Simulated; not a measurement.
A periodic structure is given below.

```yaml
crystal:
  lattice:
    - [4.56649, 0.00000, 0.00000]
    - [0.00000, 4.56649, 0.00000]
    - [0.00000, 0.00000, 7.86683]
  atoms:
    - { symbol: Si, position: [0.50000, 0.00000, 0.16543] }
    - { symbol: Si, position: [0.00000, 0.00000, 0.66543] }
    - { symbol: Si, position: [0.00000, 0.50000, 0.16543] }
    - { symbol: Si, position: [0.50000, 0.50000, 0.66543] }
    - { symbol: Si, position: [0.50000, 0.00000, 0.83457] }
    - { symbol: Si, position: [0.00000, 0.00000, 0.33457] }
    - { symbol: Si, position: [0.00000, 0.50000, 0.83457] }
    - { symbol: Si, position: [0.50000, 0.50000, 0.33457] }
    - { symbol: W, position: [0.50000, 0.50000, 0.98983] }
    - { symbol: W, position: [0.00000, 0.50000, 0.50000] }
    - { symbol: W, position: [0.00000, 0.00000, 0.00000] }
    - { symbol: W, position: [0.50000, 0.00000, 0.50000] }
```

What does this file describe?

Answer. The structure is one of Si$_{2}$W. It is primitive tetragonal, space group P4mm (No. 99). It has 12 atoms to the cell (8 Si, 4 W). Each W has ten Si at 2.55 to 2.71 Å. Some metal-metal contacts may not be counted. The bonds build a three-dimensional framework.

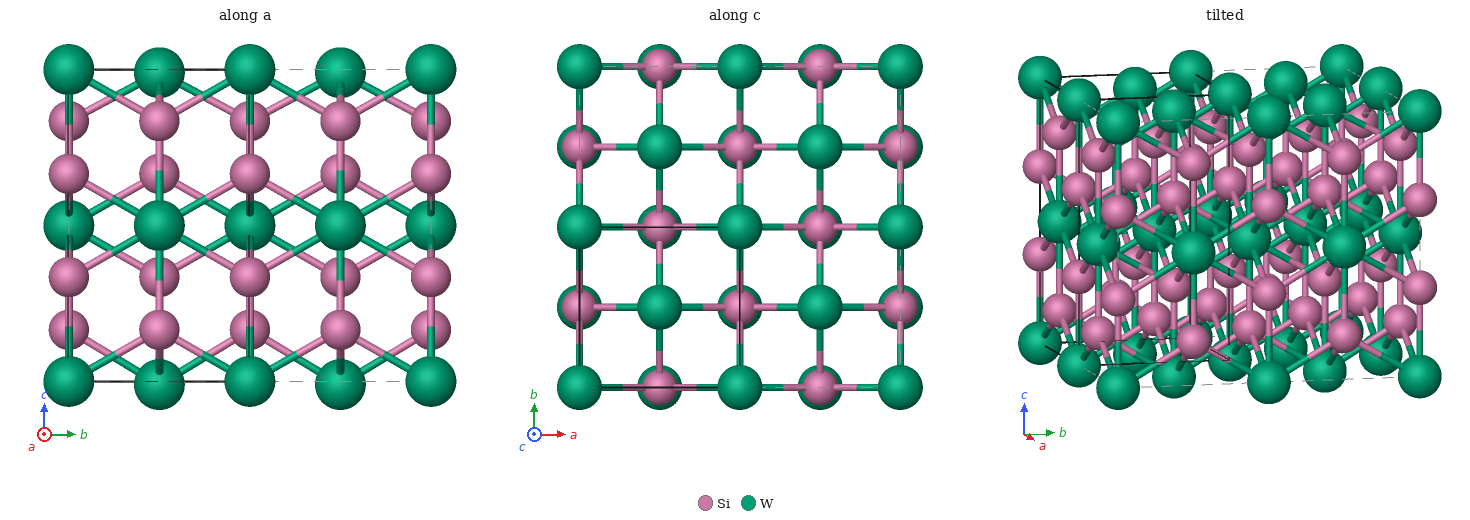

The figure gives a ball-and-stick picture of the atoms, viewed along the a axis, along the c axis and slightly off an axis. A block of 2×2×1 cells is shown, with one conventional unit cell in solid outline. Colours: silicon pink, tungsten teal.

It goes back to a structure as deposited in the Crystallography Open Database. The cell was then strained or its atoms displaced on purpose. It was the input of a calculation with the program.

At this level of theory the cell isn't at rest (forces up to 1.5 eV/Å), so its distances can differ from those at equilibrium, the more so the softer the solid.

Run time: the PBE single point behind this (12 atoms in its input) took 36 s of wall time on one thread of Intel Xeon 6975P-C (Granite Rapids), with a peak memory of 0.8 GiB. The command was `dft run input.yaml --threads 1 --pin off --max-ram 2560MiB --backend cpu --events-out ev --progress --plain --runs-dir out`. The host was shared, and the program was a development build.
